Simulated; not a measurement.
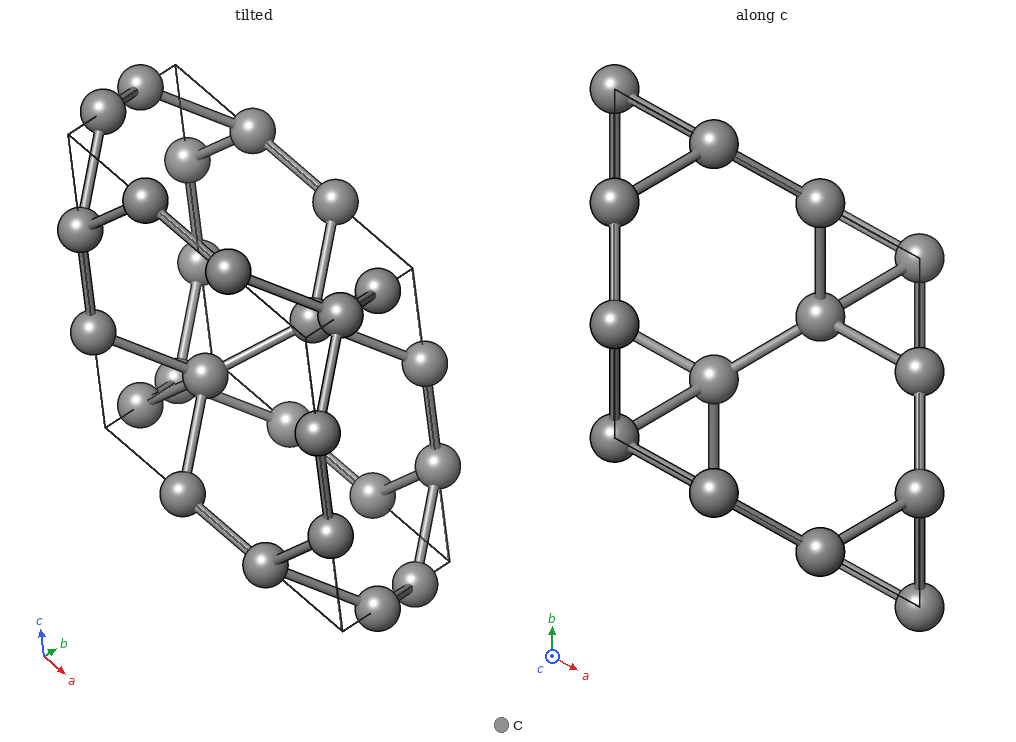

Ball-and-stick representation of a periodic structure, projected slightly off an axis and along the c axis. One simulation cell is outlined, and atoms on its boundary appear in each equivalent place.

Input deck:
```yaml
crystal:
  lattice:
    - [-2.3926722501, 2.3926722501, 2.4655455167]
    - [2.3926722501, -2.3926722501, 2.4655455167]
    - [2.3926722501, 2.3926722501, -2.4655455167]
  atoms:
    - { symbol: C, position: [0.3254551632, 0.0, 0.0] }
    - { symbol: C, position: [0.6745448368, 0.6745448368, 0.6745448368] }
    - { symbol: C, position: [0.0, 0.3254551632, 0.0] }
    - { symbol: C, position: [0.0, 0.0, 0.3254551632] }
    - { symbol: C, position: [0.0, 0.6745448368, 0.0] }
    - { symbol: C, position: [0.3254551632, 0.3254551632, 0.3254551632] }
    - { symbol: C, position: [0.6745448368, 0.0, 0.0] }
    - { symbol: C, position: [0.0, 0.0, 0.6745448368] }
basis:
  ecutwfc: 500
kpoints:
  mp_grid: { grid: [8, 8, 8] }
hamiltonian:
  xc: r2scan
scf:
  occupations: { method: gaussian, width: 0.05 }
output:
  forces: true
  stress: true
  eigenvalues: true
```
Run as:
```sh
dft run input.yaml --threads 2 --pin off --max-ram 5120MiB --backend cpu --events-out ev --progress --plain --runs-dir out
```

Setup: DFT r2SCAN, scalar-relativistic, plane waves, PAW; a cutoff energy of 500 eV, k-point mesh 8×8×8, Gaussian smearing of 0.05 eV, no spin polarisation.

Does it come out as a metal, or with a gap?

Answer. A semiconductor at this level, with a gap of 2.84 eV on the k-mesh (the true edges may lie between mesh points, so the gap can be somewhat smaller).

Give the pressure and its sign.

Answer. The computed pressure is 5.5 GPa (compressed: it would expand). The stress isn't hydrostatic: its largest component is 11.2 GPa in size.

Origin of the cell: a structure listed in the Materials Project. The cell was then strained or its atoms displaced on purpose. An electronic-structure calculation with the program was run on it.

At this level of theory the cell isn't at rest (compressed, at 5 GPa), so its distances can differ from those at equilibrium, the more so the softer the solid.

Run time: the r2SCAN single point behind this (8 atoms in its input) took 4.6 s on 2 threads of Arm Neoverse V2, with a peak memory of 0.49 GiB. The host was shared, and the program was a development build.
